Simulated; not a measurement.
```xyz
11
Lattice="3.1901 0.0000 0.0000 -1.5950 4.2235 0.0000 0.0000 0.0000 27.9871" Properties=species:S:1:pos:R:3 pbc="T T T"
Si    0.0000    3.6313    8.5000
Mo    0.0000    1.2047    9.4896
Si    1.5951    3.0017   10.4795
Si    1.5951    0.6126   11.4537
Mo    0.0006    2.4032   12.4663
Si    1.5957    4.2048   13.4240
Si    1.5959    1.7880   14.4147
Mo   -0.0026    3.5794   15.4116
Si    0.0119    1.3632   16.4900
C     1.6056    2.4686   17.0357
H     1.6042    2.9902   18.0119
```

Relaxed with some atoms held in place (force components of up to 0.9 eV/Å remain on those); computed without spin polarisation.

The calculation used DFT PBEsol, scalar-relativistic, plane waves, PAW.

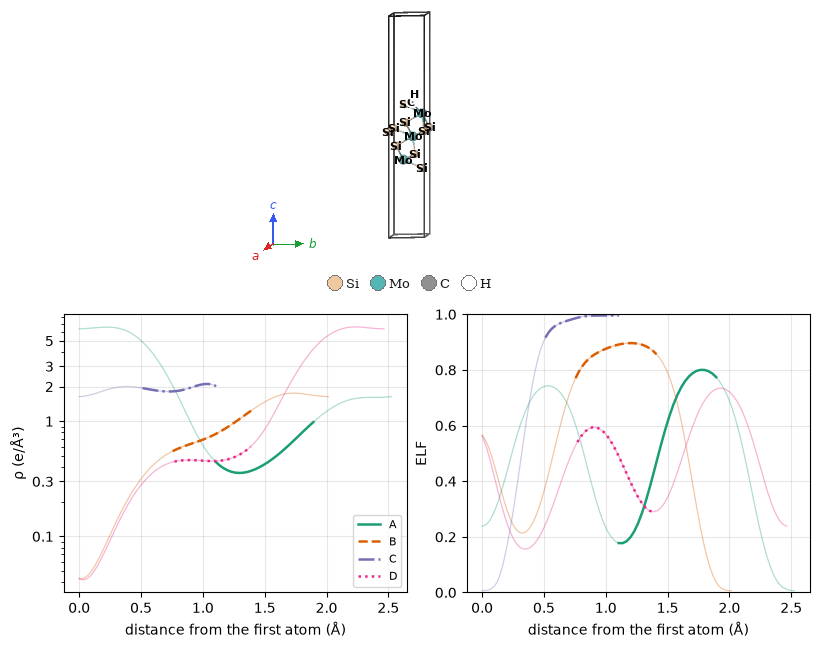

Si6Mo3HC (slab). Valence pseudo-density and ELF along straight lines between neighbouring atoms. Thin, pale parts lie inside the atomic spheres. The structure is drawn too.

Core electrons are frozen (PAW), and the valence fields are smoothed inside the atomic spheres.

**Which curve belongs to which contact (C–H, Mo–C, Si–C and Si–Mo)? The first atom named is at distance zero.**

Curve A: Mo–C (2.52 Å): ρ at the midpoint is about 0.36 e/Å³; the ELF peaks at about 0.80 in the valence shell of C, 0.8 Å from its nucleus, and is about 0.25 at the midpoint. Curve B: Si–C (2.01 Å): ρ at the midpoint is about 0.7 e/Å³; the ELF peaks at about 0.90 between the atoms. Curve C: C–H (1.11 Å): ρ at the midpoint is about 1.9 e/Å³; the ELF climbs to about 1 towards the hydrogen, as it does in any bond to H (a covalent bond by its length). Curve D: Si–Mo (2.46 Å): the density is about 0.48 e/Å³ at the midpoint; the ELF peaks at about 0.60 in the valence shell of Si, 0.9 Å from its nucleus, and is about 0.35 at the midpoint.

Time and hardware: the PBEsol relaxation behind this (11 atoms in its input) took 2.6 min of wall time on 4 threads of Intel Xeon Platinum 8259CL (Skylake/Cascade Lake), with a peak memory of 1.1 GiB. Launch command: `dft run input.yaml --threads 4 --pin off --max-ram 10240MiB --backend cpu --events-out ev --progress --plain --runs-dir out`. The host was shared, so the time is rough. The program was a development build.
